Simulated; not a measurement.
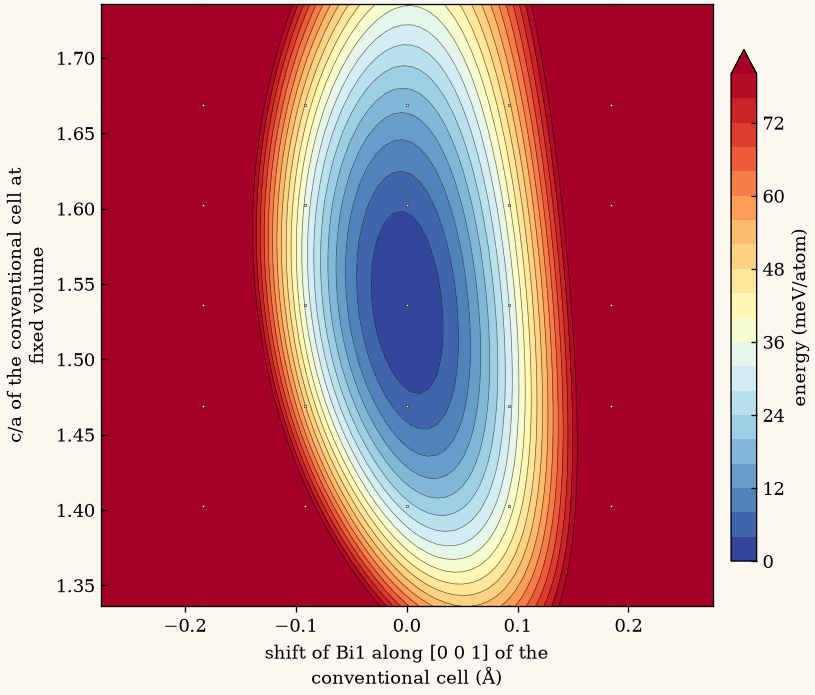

Bi₂O₃ (P-3m1, No. 164; 5 atoms in the cell). The energy is mapped over a free internal coordinate and the cell. Coordinates scanned: (1) shift of Bi1 along [0 0 1] of the conventional cell, Cartesian (0 0 1), its symmetry partners moved as symmetry demands (measured in the relaxed cell); (2) c/a of the conventional cell at fixed volume. Nothing is relaxed (all other coordinates fixed). Grid: 7 × 7 points. Points are written as (first, second). All energies are given in meV/atom relative to the lowest grid point. These are results of DFT PBEsol, scalar-relativistic, plane waves, PAW, not measurements. Settings: cutoff 520 eV, k-mesh 9×9×6 in the order of the run's cell vectors, gaussian smearing 0.05 eV, no spin polarisation.

In the figure: filled contours, dots at the grid points, one colour for all values above the top of the scale. Between grid points the surface is interpolated.

Q: Where is the minimum, and how stiff is the well along each coordinate?

A: The interpolated minimum is at the first coordinate ≈ 0.000 Å, the second coordinate ≈ 1.536. The curvatures there are about 40 eV/Å² and 12 eV, with a cross term of about 5 eV/Å (per cell of 5 atoms). Round the minimum the valley is somewhat tilted: raising the first coordinate shifts the best value of the second coordinate downwards (coupling k₁₂/√(k₁₁k₂₂) about 0.2).

Cost: the run behind this (5 atoms in its input) took 4.1 min of wall time on one thread of Intel Xeon 6975P-C (Granite Rapids). Command: `dft run input.yaml --threads 1 --pin off --max-ram 2048MiB --backend cpu --events-out ev --progress --plain --runs-dir out`. The host was shared, so the time is rough. The program was a development build.
